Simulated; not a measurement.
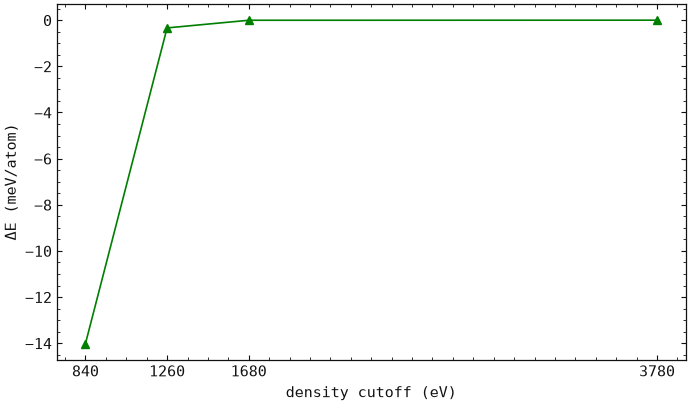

Convergence test: the density cutoff is varied and all else is held.
- system: Cu (I4/mmm, 1 atom in the cell)
- method: DFT PBEsol, scalar-relativistic, plane waves, PAW; cutoff 420 eV, 20×20×20 k-mesh, Gaussian smearing of 0.1 eV
ΔE is the free energy less its value at the largest setting, 3780 eV.

Q: What is enough for the free energy to 1 meV/atom?

A: The free energy is within 1 meV/atom of the largest setting's value from 1260 eV on. It is off by −14 meV/atom at 840 eV.

Time and hardware: 4 timed runs behind this (PBEsol single point) took 8.1 to 17 s of wall time each, on one thread of Arm Neoverse V1 or Intel Xeon at 2.5 GHz (Skylake/Cascade Lake). Shared hosts; development build.
